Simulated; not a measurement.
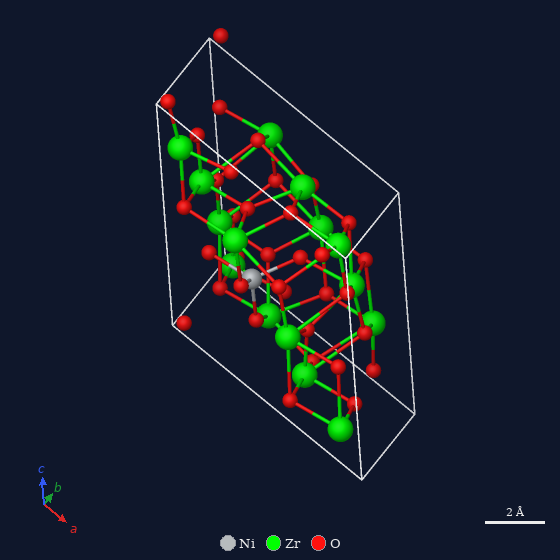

This ball-and-stick model is shown slightly off an axis. The wireframe shows the supercell. The host is ZrO2, in a cell of 48 sites, and the cell is neutral.

What kind of defect was put in?

Answer. Nickel on a zirconium site (a substitutional impurity). It is bonded to four O in a distorted tetrahedral arrangement at about 1.8 Å. Not all metal-metal contacts are counted.

Method used: unnamed code, DFT PBE, scalar-relativistic, plane waves, PAW. It ran with plane-wave cutoff 420 eV, k-point mesh 2×2×2, Gaussian smearing of 0.01 eV, collinear spins.

Is there a net moment in the defective cell?

Answer. Yes, 2.0 μB in the cell.

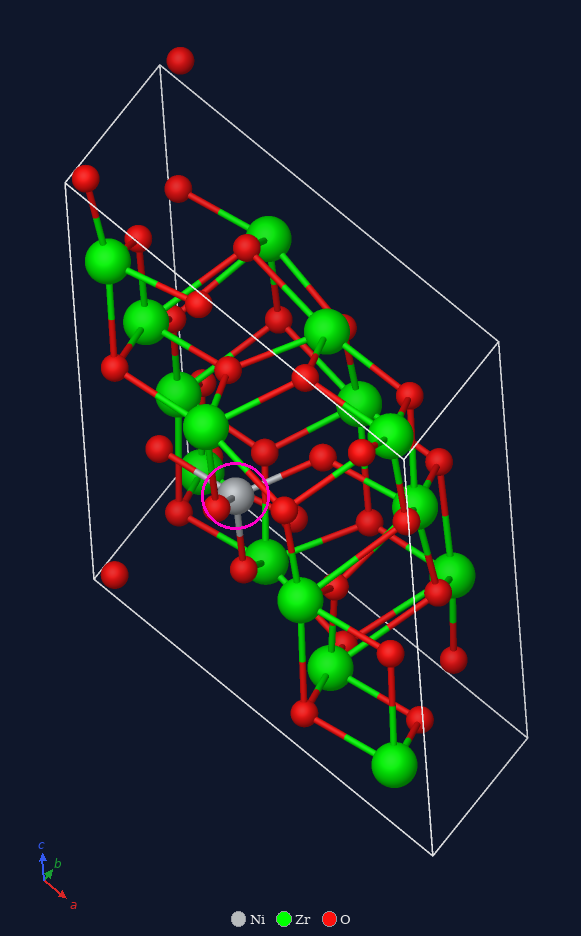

The same cell with a ring at the defect's site.

The atoms were relaxed in the host's cell with the program, DFT PBE, scalar-relativistic, plane waves, PAW.

A run of the PBE relaxation behind this (48 atoms in its input) took 11 min on 4 threads of Arm Neoverse V1, with a peak memory of 3 GiB. The machine was shared with other jobs. The program was a development build.
